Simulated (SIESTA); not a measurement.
## A series of single points on AlAu2

System: AlAu2 (3 atoms in the cell).
Method: Kohn-Sham DFT of a periodic cell, LDA, PseudoDojo 0.4 standard, converted to PSML, no spin polarisation (SIESTA 5.4.2).

The 7 runs differ only in the geometry, by an even scaling of the cell at fixed fractional positions. The structure derives from a Materials Project entry.

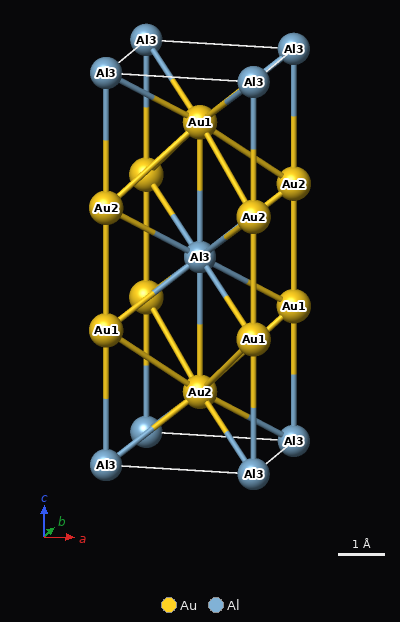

Figure 1. The structure of run 4 (ball-and-stick view of the cell 2 times as large as that of the calculation, set on its symmetry axes, seen slightly off an axis; atoms are numbered from 1 in the order of the input).

## Input of run 4
```
SystemName                      AlAu2
SystemLabel                     AlAu2
NumberOfSpecies                 2
NumberOfAtoms                   3
%block ChemicalSpeciesLabel
  1  79 Au
  2  13 Al
%endblock ChemicalSpeciesLabel

LatticeConstant                 1.0 Ang
%block LatticeVectors
    -1.6715144750     1.6715144750     4.3990752400
     1.6715144750    -1.6715144750     4.3990752400
     1.6715144750     1.6715144750    -4.3990752400
%endblock LatticeVectors
AtomicCoordinatesFormat         Fractional
%block AtomicCoordinatesAndAtomicSpecies
     0.3437272000     0.3437272000     0.0000000000  1  Au
     0.6562728000     0.6562728000     0.0000000000  1  Au
     0.0000000000     0.0000000000     0.0000000000  2  Al
%endblock AtomicCoordinatesAndAtomicSpecies

%block kgrid.MonkhorstPack
   11   0   0  0.0
    0  11   0  0.0
    0   0  11  0.0
%endblock kgrid.MonkhorstPack
XC.Functional                   LDA
XC.Authors                      PW92
PAO.BasisSize                   DZP
PAO.EnergyShift                 0.003 Ry
Mesh.Cutoff                     800 Ry
OccupationFunction              FD
ElectronicTemperature           0.05 eV
MaxSCFIterations                120
SCF.MustConverge                false
SCF.Mixer.Method                Pulay
SCF.Mixer.Weight                0.25
SCF.Mixer.History               8
SCF.DM.Tolerance                5.0e-05
SCF.H.Tolerance                 1.0e-03 eV
WriteForces                     true
Charge.Mulliken                 end
BandLinesScale                  ReciprocalLatticeVectors
%block BandLines
    1    0.000000   0.000000   0.000000  \Gamma
   13    0.000000   0.000000   0.500000  X
    2   -0.072188   0.072188   0.500000  Y
    8   -0.286094   0.286094   0.286094  S
   11    0.000000   0.000000   0.000000  \Gamma
    7    0.500000   0.500000  -0.500000  Z
    8    0.286094   0.713906  -0.286094  S1
    4    0.000000   0.500000   0.000000  N
    9    0.250000   0.250000   0.250000  P
    4    0.500000   0.500000  -0.072188  Y1
   11    0.500000   0.500000  -0.500000  Z
    1    0.000000   0.000000   0.500000  X
    4    0.250000   0.250000   0.250000  P
%endblock BandLines
%block PAO.Basis
  Au 5
  n=5 0 2
    2.662 0.000
  n=6 0 2
    6.913 0.000
  n=5 1 2
    3.170 0.000
  n=6 1 1
    6.913
  n=5 2 2
    5.447 0.000
%endblock PAO.Basis
```

Command:
```bash
siesta AlAu2.fdf > AlAu2.out 2>&1
```

Run 3 has the same physical settings and fractional positions; its lattice vectors (Å) are:
```
  -1.660296    1.660296    4.369550
   1.660296   -1.660296    4.369550
   1.660296    1.660296   -4.369550
```

## Results, with one run withheld

| run | volume per atom (Å³) | free energy per atom, from the lowest run given (meV) | pressure (GPa) |
| --- | --- | --- | --- |
| 1 | 15.405 | 4.84 | 4.32 |
| 2 | 15.732 | 0.00 | 0.54 |
| 3 | 16.060 | ? | ? |
| 4 | 16.388 | 10.84 | −5.58 |
| 5 | 16.716 | 24.90 | −8.05 |
| 6 | 17.043 | 43.52 | −10.09 |
| 7 | 17.371 | 66.10 | −11.94 |

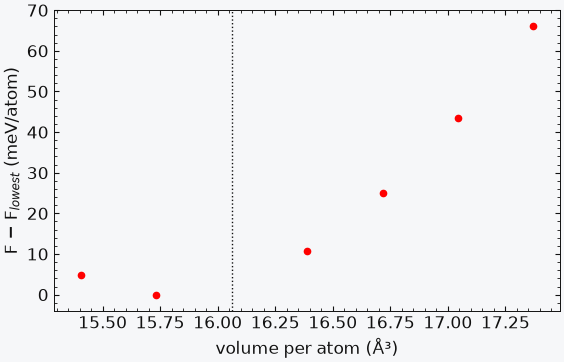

Figure 2. Free energy per atom of the runs given; the dotted line marks run 3.

Fit the runs given and predict run 3.

A cubic polynomial in V^(−2/3) (the Birch–Murnaghan form), fitted to the 6 runs given, misses them by at most 0.05 meV per atom. With x = V^(−2/3) − 0.15481 Å⁻², it reads F = 11.932 − 5776.7 x + 6.7283e+05 x² + 4.6096e+06 x³ (meV per atom). At run 3 it gives 2.29 meV per atom, and the run itself gives 2.29. The slope of the fit gives a pressure −dF/dV of −2.74 GPa there, and the run prints −2.69 GPa. The two needn't agree exactly: the fit is approximate, and the printed stress carries an error of its own. The fit has its minimum at 15.783 Å³ per atom, where V d²F/dV² gives 166 GPa. Cell shape and fractional positions are held, so this is the stiffness under even scaling; the relaxed bulk modulus wasn't computed.

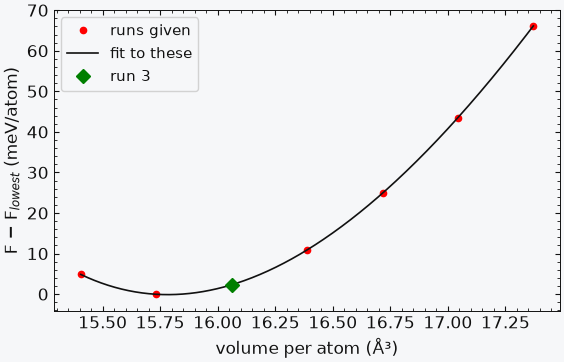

Figure 3. The fit and the withheld run.

## Some lines of the output (run 3)
```
[...]
outcell: Cell volume (Ang**3)        :     48.1801
stepf: Fermi-Dirac step function
siesta: Etot    =     -8084.645919
siesta: FreeEng =     -8084.654679
        iscf     Eharris(eV)        E_KS(eV)     FreeEng(eV)     dDmax    Ef(eV) dHmax(eV)
siesta: E_KS(eV) =            -8094.7619
siesta: E_KS - E_eggbox =     -8094.7619
siesta: Etot    =     -8094.761850
siesta: FreeEng =     -8094.767698
siesta:         Fermi =      -3.370045
siesta: Cell volume =         48.180105 Ang**3
    Orbital volume contribution        =           3.416988 eV
```

Notes: Points of doubt noted for this run: mulliken charges of long orbitals. Spin–orbit coupling is left out, which matters for Au. With a small basis of atomic orbitals these values can differ much from converged plane-wave results.

Wall time of the runs with 3 atoms in the input: LDA band structure, 2.6 min; LDA single point (6 runs), 2.5 to 3.1 min each. They ran on one thread of Arm Neoverse V1. Each time covers all that its run computed. The hosts were shared with other jobs, which can slow a run.
